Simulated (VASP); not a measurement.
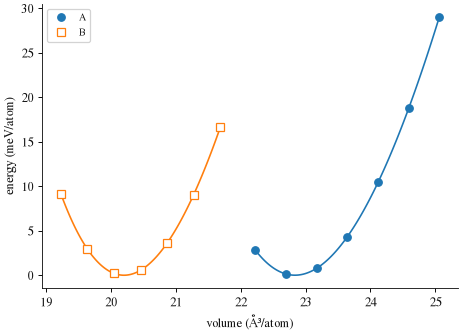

The figure compares two calculations of the energy against volume, each curve from its own zero. The first is for AgBr, space group Fm-3m (No. 225).

The cell holds 2 atoms.

Method: plane-wave DFT, no spin polarisation; energies at scaled volumes of the given cell, shape and fractions fixed, counted from the fit's minimum, third-order Birch-Murnaghan fit (VASP 6.6.1). Level: PBEsol.

```
       setting                                 value
        k mesh                                 8×8×8
   occupations                           Fermi–Dirac
smearing width                               0.05 eV
    potentials  VASP PAW PBE potentials, recommended
   wave cutoff                                520 eV
```

In the second, Br is replaced by Cl on all its sites, which gives AgCl in the same structure.

### Which of A and B is the second calculation, and what did the change do?

B. The equilibrium volume falls from 22.84 to 20.20 Å³/atom (−12 %) and the bulk modulus rises from 52.3 to 56.6 GPa (+8.2 %).

V0 and the bulk modulus come from third-order Birch–Murnaghan fits.

Wall times with 2 atoms in the input: PBEsol single point (2 runs), 16 to 29 s each; PBEsol equation of state (14 runs), 12 s to 3.5 min each. They ran on one MPI rank of AMD EPYC 7R13 (Zen 3) or Intel Xeon Platinum 8375C (Ice Lake). The times give a sense of scale, and aren't a controlled comparison. The hosts were shared, so the times are rough.
